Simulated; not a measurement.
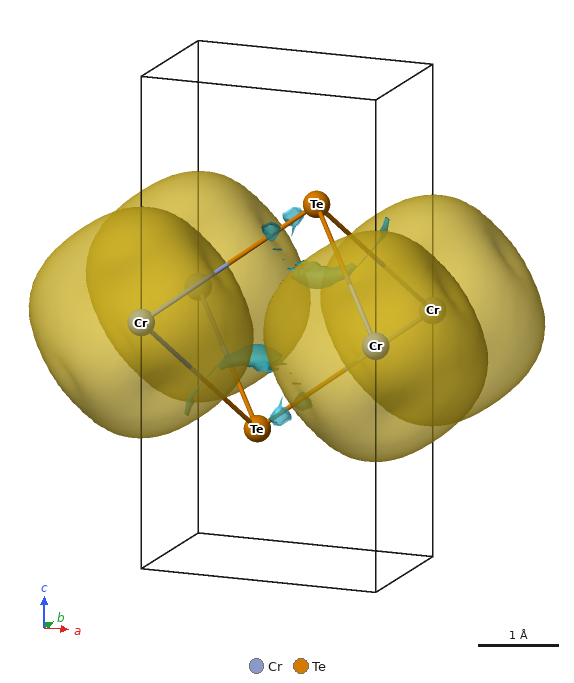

Figure. CrTe2. Isosurfaces of the spin density at +0.03 (yellow) and −0.03 e/Å³ (cyan), seen slightly off an axis. Sticks mark near contacts.

Space group P-3m1; a cell that goes back to a database of computed crystals (as listed there, or changed since), not necessarily the ambient phase; computed pressure about −4 GPa in this cell; spin-polarised.

Computed with DFT PBEsol, scalar-relativistic, plane waves, PAW.

Core electrons are frozen (PAW), and the valence fields are smoothed inside the atomic spheres.

```cif
data_structure
_symmetry_space_group_name_H-M 'P 1'
_symmetry_Int_Tables_number 1
_cell_length_a 3.8633
_cell_length_b 3.8633
_cell_length_c 6.1996
_cell_angle_alpha 90.000
_cell_angle_beta 90.000
_cell_angle_gamma 120.000
_cell_volume 80.13
loop_
_atom_site_label
_atom_site_type_symbol
_atom_site_fract_x
_atom_site_fract_y
_atom_site_fract_z
_atom_site_occupancy
Cr1 Cr 0.00000 0.00000 0.50000 1
Te1 Te 0.33333 0.66667 0.25212 1
Te2 Te 0.66667 0.33333 0.74788 1
```

Q: Which atoms carry the moments, and with what signs?

A: The largest spin moments sit on Cr: +2.7 μB in one cell of 3 atoms, with smaller moments on other sites: Te (up to −0.15 μB): parallel main moments, as the calculation's own cell holds one site of this kind. The cell of the calculation (3 atoms) carries 2.5 μB of net spin moment.

The PBEsol single point behind this (3 atoms in its input) took 40 s on one thread of AMD EPYC 7B13 (Zen 3), with a peak memory of 0.74 GiB. The command was `dft run input.yaml --threads 1 --pin off --max-ram 2560MiB --backend cpu --events-out ev --progress --plain --runs-dir out`. The host was shared with other jobs. The program was a development build.
